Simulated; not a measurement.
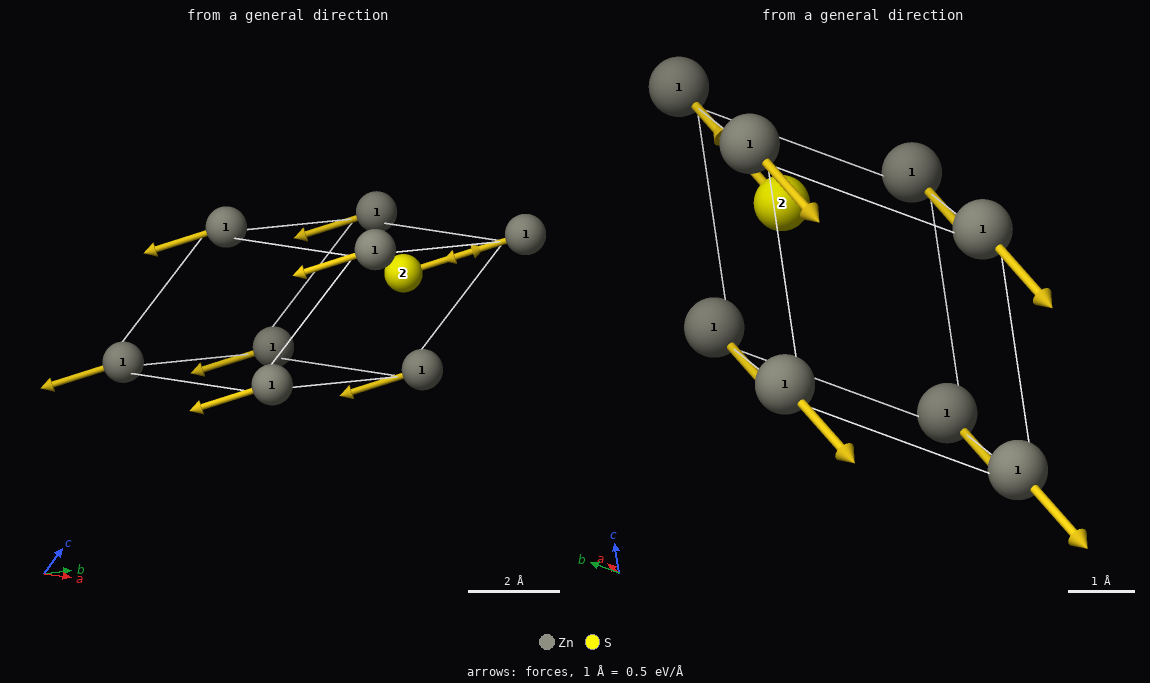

The crystal in a spheres-only representation, seen from two general directions. The edges of the simulation cell are marked. The arrows are the computed forces on the atoms.

System: ZnS. Level of theory and settings: unnamed code, DFT r2SCAN, scalar-relativistic, plane waves, PAW, a 500 eV plane-wave basis, an 8×8×8 k-point grid, Gaussian smearing of 0.05 eV, no spin polarisation.

Is this an equilibrium geometry?

Answer. No. The atoms still feel forces of up to about 0.75 eV/Å, far above a usual threshold of 0.01 to 0.03 eV/Å.

Which atom has the biggest force on it?

Answer. Zn1 and S2, about 0.75 eV/Å.

The cell started as a structure as deposited in the Crystallography Open Database. The cell was then strained or its atoms displaced on purpose. It was the input of a calculation with the program.

The r2SCAN single point behind this (2 atoms in its input) needed 2.5 s (wall time) on one thread (processor not recorded). The program was a development build.
